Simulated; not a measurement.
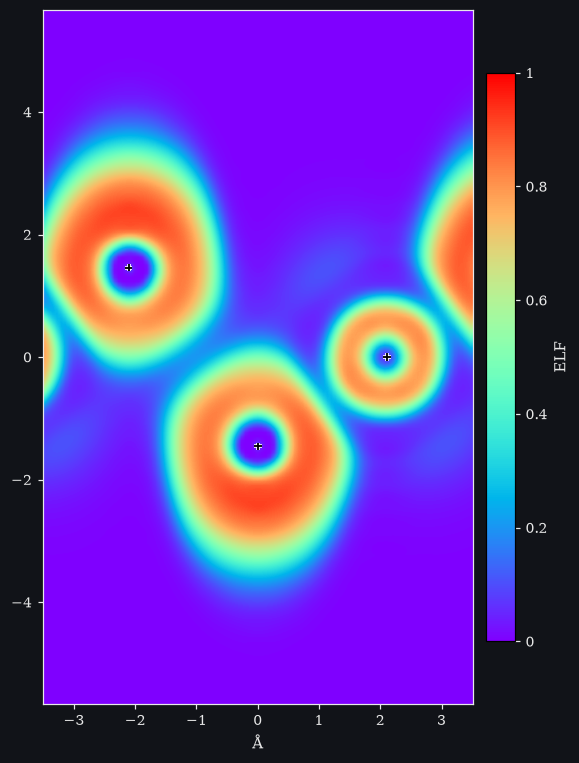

The electron localisation function on a plane through atoms (crosses mark nuclei in the plane).

Method: DFT PBE+D3(BJ), scalar-relativistic, plane waves, PAW.

Candidates:
A. ZrS2 (slab), a = 3.65 Å, b = 3.65 Å, c = 31.84 Å, α = 90.00°, β = 90.00°, γ = 120.00°. PAW files of the earlier set (soft_1).
B. Te2Mo (slab), a = 3.44 Å, b = 3.44 Å, c = 19.26 Å, α = 90.00°, β = 90.00°, γ = 120.00°. Computed without spin polarisation; PAW files of the earlier set (soft_1).

**Which system is this?**

Candidate A: ZrS2 on the (110) plane of the calculation cell, a cut from vacuum to vacuum, which holds S and Zr. Zr–S (2.56 Å): the ELF peaks at about 0.85 in the valence shell of S, 0.8 Å from its nucleus, and is about 0.40 at the midpoint.

Run times: of two timed runs behind this (inputs of 3 atoms), the shorter needed 2.1 s of wall time and the longer 15 s, on 1 to 2 threads of Intel Xeon 6975P-C (Granite Rapids). The hosts were shared with other jobs. The program was a development build.
